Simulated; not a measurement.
System: CoSi.

The calculation's input:

```
crystal:
  lattice:
    - [2.685348452, 0.0, 0.0]
    - [0.0, 2.685348452, 0.0]
    - [0.0, 0.0, 2.685348452]
  atoms:
    - { symbol: Co, position: [0.0, 0.0, 0.0] }
    - { symbol: Si, position: [0.5, 0.5, 0.5] }
kpoints:
  mp_grid: { grid: [14, 14, 14] }
scf:
  occupations: { method: fermi_dirac, width: 0.03 }
  lower_state_search: "off"
hamiltonian:
  xc: pbe
  pseudopotentials: { kind: paw }
output:
  forces: true
  stress: true
  eigenvalues: true
  write_density: true
  write_potential: true
  elf: true
  volumetric_format: npy
```

Command:

```sh
dft run input.yaml --threads 1 --pin off --max-ram 3072MiB --backend cpu --events-out ev --progress --plain --runs-dir out
```

Below, planes, directions and counts refer to the conventional cell (a = 2.69 Å, b = 2.69 Å, c = 2.69 Å, α = 90.00°, β = 90.00°, γ = 90.00°).

Space group Pm-3m; a structure from a database of computed crystals, not necessarily the ambient phase; computed pressure about 28 GPa in this cell; computed without spin polarisation.

Theory: DFT, PBE, PAW with the program's default frozen-core files, scalar-relativistic.

Question: What will maps of the valence pseudo-density and electron localisation function show?

Answer: Co–Si (2.33 Å): ρ at the midpoint is about 0.47 e/Å³; the ELF peaks at about 0.60 in the valence shell of Si, 0.9 Å from its nucleus, and is about 0.45 at the midpoint.

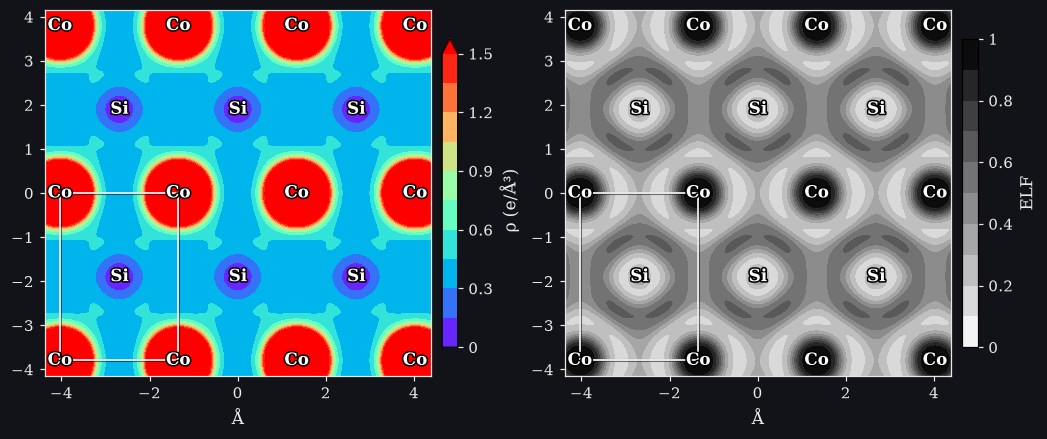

Computed valence pseudo-density and electron localisation function on the (011̄) plane of the conventional cell, in this order. 

Cost: the run behind this (2 atoms in its input) took 2.7 s of wall time on one thread of Arm Neoverse V2, with a peak memory of 0.31 GiB. The host was shared, so the time is rough. The program was a development build.
